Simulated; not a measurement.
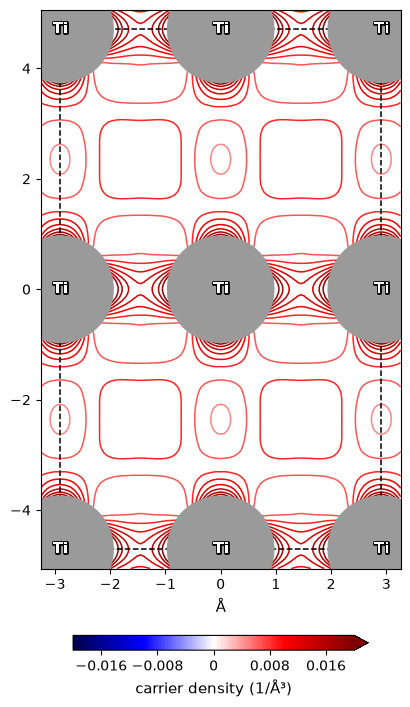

Figure 1: TiSb$_{2}$. Where the extra electron sits when 0.25 electron is added to the 6-atom cell of the calculation (uniform compensating background, atoms fixed); the change of density for each carrier, counted positive where the carrier is: a map on the (110) plane of the conventional cell, with grey discs over the atomic cores. Cores are masked to 1.0 Å (Ti) and 0.9 Å (Sb).

Space group I4/mcm.

These are results of an electronic-structure code, DFT PBE, scalar-relativistic, plane waves, PAW, not measurements.

Core electrons are frozen (PAW), so the fields are smoothed inside the atomic spheres.

```
CELL_PARAMETERS angstrom
6.66000 0.00000 0.00000
0.00000 6.66000 0.00000
0.00000 0.00000 5.81800
ATOMIC_POSITIONS crystal
Ti 0.00000 0.00000 0.25000
Ti 0.50000 0.50000 0.75000
Ti 0.00000 0.00000 0.75000
Ti 0.50000 0.50000 0.25000
Sb 0.15156 0.65156 0.00000
Sb 0.65156 0.15156 0.50000
Sb 0.34844 0.15156 0.00000
Sb 0.84844 0.65156 0.50000
Sb 0.84844 0.34844 0.00000
Sb 0.34844 0.84844 0.50000
Sb 0.15156 0.34844 0.50000
Sb 0.65156 0.84844 0.00000
```

Question: Describe the change of density.

Answer: Summed over atomic cells sized by the Bader volumes, the added electron divides as Sb about 75 % and Ti about 25 %; these cells fill 20 % (Ti) and 80 % (Sb) of the volume.
- Over the whole cell, outside the cores, it is densest at the edge of the masked core of Ti.
- The counter-flow of charge adds up to under 0.1 e for each carrier.
- These are shares of the net change, screening included; the states that take the carrier can be more concentrated.

Run times: 30 s (electron) and 31 s (base cell), on 2 threads of Arm Neoverse V2, on a shared host.
